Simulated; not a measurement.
## Run report: Nb$_{4}$N$_{4}$F, single-point calculation (part 2 of 3)

Nb$_{4}$N$_{4}$F (slab, 9 atoms in the cell); DFT PBEsol, scalar-relativistic, plane waves, PAW, no spin polarisation; cutoff 420 eV, 9×9×1 k-mesh, Gaussian smearing of 0.1 eV. The structure derives from an entry of the Crystallography Open Database. It belongs to a series of runs on one base structure; here: F lifted by +3.00 A from its best place.

Geometry of the input (Å; fractional positions):
```
3.0975  0.0000  0.0000
0.0000  3.0975  0.0000
0.0000  0.0000  25.5707
Nb 0.0000  0.0000  0.3324
N  0.5000  0.5000  0.3324
Nb 0.5000  0.5000  0.4181
N  0.0000  0.0000  0.4181
Nb 0.0000  0.0000  0.5068
N  0.5000  0.5000  0.5045
Nb 0.5000  0.5000  0.5850
N  0.0000  0.0000  0.5963
F  0.3333  0.3333  0.7743
```

**Output, continued**
```
SCF iter   1: F=—  HF=-20306.260670 eV  |F-HF|=—  |Δ(HF+E_count)|=         —  Δρ=5.04e-2  dr2=4.78e1  ethr=1.77e-3  p=0.009 e·Å  D=6.77e-3 V/Å  ΔV_dip=-0.17 eV  dr2_dipole=3.64e1  V_vac-E_F(+/−)=3.75/3.93 eV  ⟨swp⟩=7.7  Hψ=6081  notcnv=0
efield: sawtooth ramp at fractional position 0.0334 (placed from the atoms, in the widest stretch of the axis that holds none; the zero of the levels goes with the place), width 0.0400; the density the first Hamiltonian is built on has a dipole p = 0.009 e·Å; the dipole correction subtracts the counter field D = 6.77e-3 V/Å, which shifts the + side's vacuum level by -0.17 eV against the − side's; the planar-averaged density in the ramp window peaks in size at 6.5e-5 e/Å³
preconditioner: auto → LDOS  [insulator: Δε(μ)=0.119 eV  Ē_g=8.555 eV  σ=0.100 eV  W_gap=0.58  n_scr=54 (ndim 8)  ℏωp=15.9 eV  f_vac=0.540  D(μ)=3.24/eV (n_scr^D=12)  ε∞_Penn≈4.5  β→1.0]
SCF iter   2: F=—  HF=-20623.441241 eV  |F-HF|=—  |Δ(HF+E_count)|=    3.17e2  Δρ=4.04e-1  dr2=2.55e3  ethr=1.77e-3  p=-2.767 e·Å  D=-2.04e0 V/Å  ΔV_dip=52.19 eV  dr2_dipole=1.68e3  V_vac-E_F(+/−)=54.59/2.40 eV  ⟨swp⟩=9.1  Hψ=4589  notcnv=0  defer=79  recentre
SCF iter   3: F=—  HF=-20301.677399 eV  |F-HF|=—  |Δ(HF+E_count)|=    3.22e2  Δρ=3.90e-2  dr2=3.65e1  ethr=1.77e-3  p=-0.241 e·Å  D=-1.78e-1 V/Å  ΔV_dip=4.54 eV  dr2_dipole=2.73e1  V_vac-E_F(+/−)=8.40/3.85 eV  ⟨swp⟩=3.4  Hψ=2656  notcnv=0  defer=57
SCF iter   4: F=—  HF=-20299.994314 eV  |F-HF|=—  |Δ(HF+E_count)|=    1.68e0  Δρ=3.29e-2  dr2=3.04e1  ethr=1.77e-3  p=-0.337 e·Å  D=-2.48e-1 V/Å  ΔV_dip=6.35 eV  dr2_dipole=2.31e1  V_vac-E_F(+/−)=10.21/3.85 eV  ⟨swp⟩=2.4  Hψ=1559  notcnv=0  defer=45
SCF iter   5: F=—  HF=-20303.317263 eV  |F-HF|=—  |Δ(HF+E_count)|=    3.32e0  Δρ=3.80e-2  dr2=4.07e1  ethr=1.77e-3  p=-0.148 e·Å  D=-1.09e-1 V/Å  ΔV_dip=2.79 eV  dr2_dipole=3.04e1  V_vac-E_F(+/−)=6.58/3.79 eV  ⟨swp⟩=2.3  Hψ=1791  notcnv=0  defer=46
SCF iter   6: F=—  HF=-20300.539144 eV  |F-HF|=—  |Δ(HF+E_count)|=    2.78e0  Δρ=1.01e-1  dr2=1.25e2  ethr=1.77e-3  p=-0.401 e·Å  D=-2.96e-1 V/Å  ΔV_dip=7.57 eV  dr2_dipole=7.57e1  V_vac-E_F(+/−)=10.76/3.19 eV  ⟨swp⟩=2.7  Hψ=1821  notcnv=0  defer=44  recentre
SCF iter   7: F=—  HF=-20300.970663 eV  |F-HF|=—  |Δ(HF+E_count)|=   4.32e-1  Δρ=4.02e-2  dr2=3.48e1  ethr=1.77e-3  p=-0.294 e·Å  D=-2.17e-1 V/Å  ΔV_dip=5.55 eV  dr2_dipole=2.49e1  V_vac-E_F(+/−)=9.37/3.82 eV  ⟨swp⟩=2.2  Hψ=2042  notcnv=0  defer=35
SCF iter   8: F=—  HF=-20304.368714 eV  |F-HF|=—  |Δ(HF+E_count)|=    3.40e0  Δρ=2.46e-1  dr2=1.03e3  ethr=1.77e-3  p=-0.475 e·Å  D=-3.50e-1 V/Å  ΔV_dip=8.96 eV  dr2_dipole=6.60e2  V_vac-E_F(+/−)=11.51/2.55 eV  ⟨swp⟩=2.0  Hψ=1568  notcnv=0  defer=43  recentre
SCF iter   9: F=—  HF=-20303.262297 eV  |F-HF|=—  |Δ(HF+E_count)|=    1.11e0  Δρ=2.19e-1  dr2=8.05e2  ethr=1.77e-3  p=-0.466 e·Å  D=-3.44e-1 V/Å  ΔV_dip=8.79 eV  dr2_dipole=5.16e2  V_vac-E_F(+/−)=11.42/2.63 eV  ⟨swp⟩=2.5  Hψ=1510  notcnv=0  defer=23
SCF iter  10: F=—  HF=-20300.813463 eV  |F-HF|=—  |Δ(HF+E_count)|=    2.45e0  Δρ=4.01e-2  dr2=3.44e1  ethr=1.77e-3  p=-0.301 e·Å  D=-2.22e-1 V/Å  ΔV_dip=5.67 eV  dr2_dipole=2.50e1  V_vac-E_F(+/−)=9.51/3.84 eV  ⟨swp⟩=2.6  Hψ=1566  notcnv=0  defer=26
SCF iter  11: F=—  HF=-20301.872837 eV  |F-HF|=—  |Δ(HF+E_count)|=    1.06e0  Δρ=4.69e-2  dr2=3.61e1  ethr=1.77e-3  p=-0.252 e·Å  D=-1.86e-1 V/Å  ΔV_dip=4.75 eV  dr2_dipole=2.52e1  V_vac-E_F(+/−)=8.59/3.85 eV  ⟨swp⟩=2.0  Hψ=1510  notcnv=0  defer=25
SCF iter  12: F=—  HF=-20300.686910 eV  |F-HF|=—  |Δ(HF+E_count)|=    1.19e0  Δρ=4.67e-2  dr2=3.36e1  ethr=1.77e-3  p=-0.326 e·Å  D=-2.41e-1 V/Å  ΔV_dip=6.16 eV  dr2_dipole=2.29e1  V_vac-E_F(+/−)=10.00/3.84 eV  ⟨swp⟩=1.0  Hψ=1425  notcnv=0  defer=23
SCF iter  13: F=—  HF=-20301.743719 eV  |F-HF|=—  |Δ(HF+E_count)|=    1.06e0  Δρ=4.69e-2  dr2=3.58e1  ethr=1.77e-3  p=-0.260 e·Å  D=-1.92e-1 V/Å  ΔV_dip=4.91 eV  dr2_dipole=2.48e1  V_vac-E_F(+/−)=8.74/3.83 eV  ⟨swp⟩=1.0  Hψ=1425  notcnv=0  defer=25
SCF iter  14: F=—  HF=-20299.909906 eV  |F-HF|=—  |Δ(HF+E_count)|=    1.83e0  Δρ=4.23e-2  dr2=2.71e1  ethr=1.77e-3  p=-0.376 e·Å  D=-2.77e-1 V/Å  ΔV_dip=7.09 eV  dr2_dipole=1.82e1  V_vac-E_F(+/−)=10.92/3.83 eV  ⟨swp⟩=1.0  Hψ=1425  notcnv=0  defer=25
SCF iter  15: F=—  HF=-20300.598910 eV  |F-HF|=—  |Δ(HF+E_count)|=   6.89e-1  Δρ=4.64e-2  dr2=3.35e1  ethr=1.77e-3  p=-0.332 e·Å  D=-2.45e-1 V/Å  ΔV_dip=6.26 eV  dr2_dipole=2.28e1  V_vac-E_F(+/−)=10.10/3.84 eV  ⟨swp⟩=1.0  Hψ=1425  notcnv=0  defer=23
SCF iter  16: F=—  HF=-20301.381589 eV  |F-HF|=—  |Δ(HF+E_count)|=   7.83e-1  Δρ=4.85e-2  dr2=3.48e1  ethr=1.77e-3  p=-0.285 e·Å  D=-2.10e-1 V/Å  ΔV_dip=5.38 eV  dr2_dipole=2.34e1  V_vac-E_F(+/−)=9.22/3.85 eV  ⟨swp⟩=1.0  Hψ=1379  notcnv=0  defer=24
SCF iter  17: F=—  HF=-20300.525130 eV  |F-HF|=—  |Δ(HF+E_count)|=   8.56e-1  Δρ=4.67e-2  dr2=3.29e1  ethr=1.77e-3  p=-0.329 e·Å  D=-2.43e-1 V/Å  ΔV_dip=6.20 eV  dr2_dipole=2.21e1  V_vac-E_F(+/−)=10.08/3.87 eV  ⟨swp⟩=1.1  Hψ=1427  notcnv=0  defer=27
SCF iter  18: F=—  HF=-20300.391567 eV  |F-HF|=—  |Δ(HF+E_count)|=   1.34e-1  Δρ=4.82e-2  dr2=3.29e1  ethr=1.77e-3  p=-0.343 e·Å  D=-2.53e-1 V/Å  ΔV_dip=6.46 eV  dr2_dipole=2.20e1  V_vac-E_F(+/−)=10.33/3.87 eV  ⟨swp⟩=1.0  Hψ=1425  notcnv=0  defer=27
SCF iter  19: F=—  HF=-20300.633529 eV  |F-HF|=—  |Δ(HF+E_count)|=   2.42e-1  Δρ=4.94e-2  dr2=3.36e1  ethr=1.77e-3  p=-0.331 e·Å  D=-2.44e-1 V/Å  ΔV_dip=6.24 eV  dr2_dipole=2.25e1  V_vac-E_F(+/−)=10.09/3.85 eV  ⟨swp⟩=1.0  Hψ=1162  notcnv=0  defer=27
SCF iter  20: F=—  HF=-20299.772152 eV  |F-HF|=—  |Δ(HF+E_count)|=   8.61e-1  Δρ=2.78e-2  dr2=7.62e0  ethr=1.77e-3  p=-0.387 e·Å  D=-2.85e-1 V/Å  ΔV_dip=7.30 eV  dr2_dipole=4.98e0  V_vac-E_F(+/−)=11.05/3.75 eV  ⟨swp⟩=1.0  Hψ=1425  notcnv=0  defer=27
SCF iter  21: F=—  HF=-20300.751975 eV  |F-HF|=—  |Δ(HF+E_count)|=   9.80e-1  Δρ=1.17e-1  dr2=2.35e2  ethr=1.77e-3  p=-0.443 e·Å  D=-3.26e-1 V/Å  ΔV_dip=8.35 eV  dr2_dipole=1.56e2  V_vac-E_F(+/−)=11.42/3.07 eV  ⟨swp⟩=1.7  Hψ=1439  notcnv=0  defer=27  recentre
SCF iter  22: F=—  HF=-20300.498140 eV  |F-HF|=—  |Δ(HF+E_count)|=   2.54e-1  Δρ=1.01e-1  dr2=1.70e2  ethr=1.77e-3  p=-0.431 e·Å  D=-3.18e-1 V/Å  ΔV_dip=8.13 eV  dr2_dipole=1.11e2  V_vac-E_F(+/−)=11.31/3.18 eV  ⟨swp⟩=1.0  Hψ=1388  notcnv=0  defer=26
SCF iter  23: F=—  HF=-20300.006996 eV  |F-HF|=—  |Δ(HF+E_count)|=   4.91e-1  Δρ=4.58e-2  dr2=3.19e1  ethr=1.77e-3  p=-0.364 e·Å  D=-2.68e-1 V/Å  ΔV_dip=6.86 eV  dr2_dipole=2.15e1  V_vac-E_F(+/−)=10.72/3.86 eV  ⟨swp⟩=1.1  Hψ=1187  notcnv=0  defer=28
SCF iter  24: F=—  HF=-20300.848080 eV  |F-HF|=—  |Δ(HF+E_count)|=   8.41e-1  Δρ=4.62e-2  dr2=3.34e1  ethr=1.77e-3  p=-0.306 e·Å  D=-2.26e-1 V/Å  ΔV_dip=5.77 eV  dr2_dipole=2.24e1  V_vac-E_F(+/−)=9.65/3.88 eV  ⟨swp⟩=1.0  Hψ=1425  notcnv=0  defer=25
SCF iter  25: F=—  HF=-20299.953823 eV  |F-HF|=—  |Δ(HF+E_count)|=   8.94e-1  Δρ=4.28e-2  dr2=3.02e1  ethr=1.77e-3  p=-0.358 e·Å  D=-2.64e-1 V/Å  ΔV_dip=6.76 eV  dr2_dipole=2.03e1  V_vac-E_F(+/−)=10.64/3.88 eV  ⟨swp⟩=1.0  Hψ=1425  notcnv=0  defer=27
SCF iter  26: F=—  HF=-20299.774790 eV  |F-HF|=—  |Δ(HF+E_count)|=   1.79e-1  Δρ=1.62e-2  dr2=2.95e0  ethr=1.77e-3  p=-0.375 e·Å  D=-2.77e-1 V/Å  ΔV_dip=7.07 eV  dr2_dipole=2.00e0  V_vac-E_F(+/−)=10.82/3.75 eV  ⟨swp⟩=1.0  Hψ=1425  notcnv=0  defer=27
SCF iter  27: F=—  HF=-20299.740128 eV  |F-HF|=—  |Δ(HF+E_count)|=   3.47e-2  Δρ=1.44e-2  dr2=1.50e0  ethr=1.77e-3  p=-0.392 e·Å  D=-2.89e-1 V/Å  ΔV_dip=7.39 eV  dr2_dipole=7.13e-1  V_vac-E_F(+/−)=11.02/3.62 eV  ⟨swp⟩=1.0  Hψ=1154  notcnv=0  defer=27
SCF iter  28: F=—  HF=-20299.737086 eV  |F-HF|=—  |Δ(HF+E_count)|=   3.04e-3  Δρ=1.06e-2  dr2=1.33e-1  ethr=1.77e-3  p=-0.387 e·Å  D=-2.85e-1 V/Å  ΔV_dip=7.29 eV  dr2_dipole=7.92e-2  V_vac-E_F(+/−)=10.97/3.68 eV  ⟨swp⟩=1.1  Hψ=1427  notcnv=0  defer=25
SCF iter  29: F=—  HF=-20299.735310 eV  |F-HF|=—  |Δ(HF+E_count)|=   1.78e-3  Δρ=1.04e-2  dr2=6.90e-2  ethr=1.68e-4  p=-0.388 e·Å  D=-2.86e-1 V/Å  ΔV_dip=7.31 eV  dr2_dipole=4.96e-3  V_vac-E_F(+/−)=10.98/3.67 eV  ⟨swp⟩=1.0  Hψ=1167  notcnv=0  defer=26
SCF iter  30: F=—  HF=-20299.738361 eV  |F-HF|=—  |Δ(HF+E_count)|=   3.05e-3  Δρ=1.07e-2  dr2=3.06e-1  ethr=8.74e-5  p=-0.386 e·Å  D=-2.85e-1 V/Å  ΔV_dip=7.28 eV  dr2_dipole=2.12e-1  V_vac-E_F(+/−)=10.96/3.68 eV  ⟨swp⟩=1.0  Hψ=1167  notcnv=0  defer=26  recentre
SCF iter  31: F=—  HF=-20299.730893 eV  |F-HF|=—  |Δ(HF+E_count)|=   7.47e-3  Δρ=8.18e-3  dr2=4.98e-2  ethr=8.74e-5  p=-0.391 e·Å  D=-2.89e-1 V/Å  ΔV_dip=7.38 eV  dr2_dipole=8.57e-4  V_vac-E_F(+/−)=11.00/3.62 eV  ⟨swp⟩=1.0  Hψ=1167  notcnv=0  defer=26
SCF iter  32: F=—  HF=-20299.734769 eV  |F-HF|=—  |Δ(HF+E_count)|=   3.88e-3  Δρ=1.11e-2  dr2=1.67e0  ethr=6.31e-5  p=-0.394 e·Å  D=-2.91e-1 V/Å  ΔV_dip=7.43 eV  dr2_dipole=1.04e0  V_vac-E_F(+/−)=11.02/3.59 eV  ⟨swp⟩=2.0  Hψ=1722  notcnv=0  defer=26  recentre
SCF iter  33: F=—  HF=-20299.727311 eV  |F-HF|=—  |Δ(HF+E_count)|=   7.46e-3  Δρ=3.96e-3  dr2=6.22e-2  ethr=6.31e-5  p=-0.396 e·Å  D=-2.92e-1 V/Å  ΔV_dip=7.46 eV  dr2_dipole=2.30e-2  V_vac-E_F(+/−)=11.02/3.56 eV  ⟨swp⟩=1.8  Hψ=1446  notcnv=0  defer=27
SCF iter  34: F=—  HF=-20299.726432 eV  |F-HF|=—  |Δ(HF+E_count)|=   8.80e-4  Δρ=1.25e-3  dr2=8.17e-3  ethr=6.31e-5  p=-0.398 e·Å  D=-2.93e-1 V/Å  ΔV_dip=7.50 eV  dr2_dipole=7.18e-3  V_vac-E_F(+/−)=11.02/3.52 eV  ⟨swp⟩=1.0  Hψ=1176  notcnv=0  defer=27
SCF iter  35: F=—  HF=-20299.726276 eV  |F-HF|=—  |Δ(HF+E_count)|=   1.55e-4  Δρ=7.20e-4  dr2=2.21e-3  ethr=1.03e-5  p=-0.399 e·Å  D=-2.95e-1 V/Å  ΔV_dip=7.53 eV  dr2_dipole=5.44e-4  V_vac-E_F(+/−)=11.03/3.50 eV  ⟨swp⟩=1.9  Hψ=1328  notcnv=0  defer=27
SCF iter  36: F=—  HF=-20299.726329 eV  |F-HF|=—  |Δ(HF+E_count)|=   5.29e-5  Δρ=1.20e-3  dr2=2.05e-3  ethr=2.80e-6  p=-0.400 e·Å  D=-2.95e-1 V/Å  ΔV_dip=7.54 eV  dr2_dipole=1.37e-3  V_vac-E_F(+/−)=11.03/3.49 eV  ⟨swp⟩=1.7  Hψ=1529  notcnv=0  defer=27
SCF iter  37: F=—  HF=-20299.726298 eV  |F-HF|=—  |Δ(HF+E_count)|=   3.09e-5  Δρ=9.41e-4  dr2=1.48e-3  ethr=2.59e-6  p=-0.400 e·Å  D=-2.95e-1 V/Å  ΔV_dip=7.55 eV  dr2_dipole=9.76e-4  V_vac-E_F(+/−)=11.04/3.48 eV  ⟨swp⟩=1.2  Hψ=1186  notcnv=0  defer=27
SCF iter  38: F=—  HF=-20299.726242 eV  |F-HF|=—  |Δ(HF+E_count)|=   5.64e-5  Δρ=3.08e-4  dr2=1.27e-4  ethr=1.87e-6  p=-0.401 e·Å  D=-2.96e-1 V/Å  ΔV_dip=7.57 eV  dr2_dipole=8.10e-5  V_vac-E_F(+/−)=11.05/3.47 eV  ⟨swp⟩=1.2  Hψ=1211  notcnv=0  defer=27
SCF iter  39: F=—  HF=-20299.726235 eV  |F-HF|=—  |Δ(HF+E_count)|=   7.30e-6  Δρ=5.63e-5  dr2=3.45e-6  ethr=1.61e-7  p=-0.402 e·Å  D=-2.96e-1 V/Å  ΔV_dip=7.58 eV  dr2_dipole=1.57e-6  V_vac-E_F(+/−)=11.05/3.47 eV  ⟨swp⟩=1.9  Hψ=1276  notcnv=0  defer=27
SCF iter  40: F=—  HF=-20299.726326 eV  |F-HF|=—  |Δ(HF+E_count)|=   9.16e-5  Δρ=3.43e-5  dr2=4.93e-6  ethr=4.36e-9  p=-0.402 e·Å  D=-2.97e-1 V/Å  ΔV_dip=7.58 eV  dr2_dipole=1.78e-6  V_vac-E_F(+/−)=11.05/3.47 eV  ⟨swp⟩=2.7  Hψ=2102  notcnv=0  defer=27
SCF iter  41: F=—  HF=-20299.726326 eV  |F-HF|=—  |Δ(HF+E_count)|=   9.89e-8  Δρ=2.44e-5  dr2=4.52e-6  ethr=4.36e-9  p=-0.402 e·Å  D=-2.97e-1 V/Å  ΔV_dip=7.58 eV  dr2_dipole=1.93e-6  V_vac-E_F(+/−)=11.05/3.47 eV  ⟨swp⟩=2.6  Hψ=2128  notcnv=0  defer=27
SCF iter  42: F=—  HF=-20299.726326 eV  |F-HF|=—  |Δ(HF+E_count)|=   1.61e-7  Δρ=9.49e-6  dr2=3.01e-7  ethr=4.36e-9  p=-0.402 e·Å  D=-2.97e-1 V/Å  ΔV_dip=7.58 eV  dr2_dipole=1.66e-8  V_vac-E_F(+/−)=11.05/3.47 eV  ⟨swp⟩=2.0  Hψ=1480  notcnv=0  defer=27
SCF iter  43: F=-20299.726326 eV  HF=-20299.726326 eV  |F-HF|=7.58e-8  |Δ(HF+E_count)|=   1.08e-9  Δρ=2.20e-6  dr2=6.66e-8  ethr=1.27e-10  p=-0.402 e·Å  D=-2.97e-1 V/Å  ΔV_dip=7.59 eV  dr2_dipole=3.26e-8  V_vac-E_F(+/−)=11.05/3.47 eV  ⟨swp⟩=19.5  Hψ=13815  notcnv=0
SCF 1 converged in 43 iterations: F = -20299.726326 eV  dr2 = 6.66e-8
  greatest PAW one-centre occupation: 0.998 electrons in one spin orbital (limit 2), on the Nb atom at site 2 (counted from 0), in its partial waves of l = 0
```

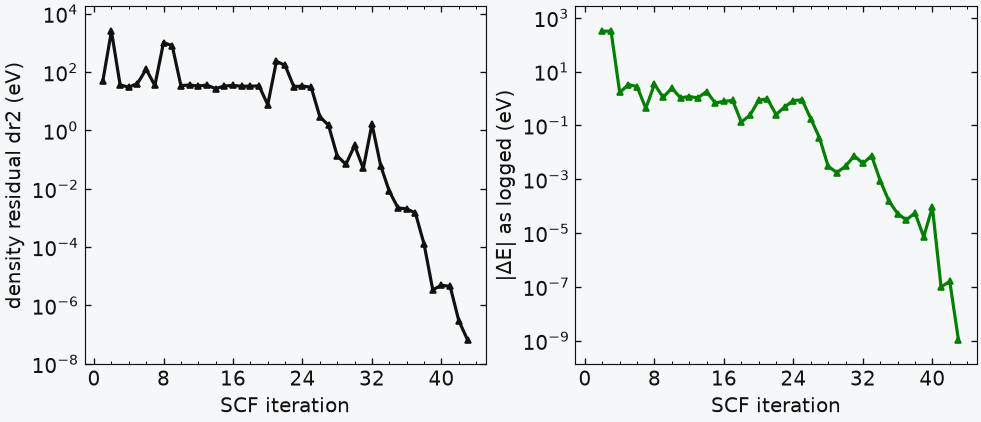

**Figure 1.** Convergence of the self-consistent field: density residual dr2 and size of the energy change against the SCF iteration. The residual falls unevenly and jumps up by a factor of two or more 6 times on the way down.

```
WARN: The output density's exchange-correlation potential varies sharply where the density is thin. Do not read a vacuum level from v_tot or v_xc, or from such a field of the output density. On a cell that repeats whose density bears no net charge and no dipole along the vacuum's axis use v_es (v_loc + v_h of the components); under efield.dipole_correction with no amplitude use v_es + v_field, which holds any external_charges[].barrier, or the levels of the report's work_function block, which leave it out; under a non-zero efield.amplitude the vacuum is tilted and has no level; on a cell that repeats and bears such a dipole with no correction it is tilted too, and efield.dipole_correction with no amplitude gives each side of its ramp a level where efield: is served; in a cell that repeats whose density bears a net charge (total_charge, or a fill off its count) it is curved and has none; of a slab under crystal.periodic whose density bears no net charge use v_es, which has a level on each side, short of where the two are joined; of another it falls or rises all the way out and has none; of a slab beside external_charges read slab_vacuum_level instead, which it has where they leave it neutral. The grid or the basis barely resolves most such structure, and the values can differ between equally converged runs; as a rule a tighter scf.convergence.dr2_threshold does not remove it. Where the density itself ripples (under the LDA too) a higher basis.ecutwfc lessens it. The files hold the spikes' plane waves up to the density's cutoff. Files: v_tot_of_output_density and the like, and their columns of v_z.tsv (output.write_potential); v_xc_of_output_density and the like, and their columns of v_comp_z.tsv (output.write_potential_components). Measured: with its Gaussian average of σ = 0.25 Å subtracted twice, the exchange-correlation potential is over 0.1 eV at 108 of the grid points where the equally averaged density (valence and model cores) is under 1e-3 e/Å³, and 2.92 eV at the most among them, at an averaged density of 9.9e-4 e/Å³. The input density's (outcome.potential() and, of a run that writes arrays, v_tot and v_xc) is over 0.1 eV, so measured, at 75 points of its own thin density, 2.92 eV at the most. See output.write_potential in the manual, Limitations
SCF converged after 43 iterations
Free energy (F): -20299.726326 eV
Harris-Foulkes:  -20299.726326 eV  (|F-HF|=7.58e-8)
Internal energy: -20299.661160 eV  (E = F + TS)
E sigma→0 (E₀):  -20299.693743 eV
```

The PBEsol single point behind this (9 atoms in its input) took 87 s of wall time on 2 threads of Arm Neoverse N1, with a peak memory of 0.59 GiB. Command: `dft run input.yaml --threads 2 --pin off --max-ram 5120MiB --backend cpu --events-out ev --progress --plain --runs-dir out`. The host was shared, so the time is rough. The program was a development build.
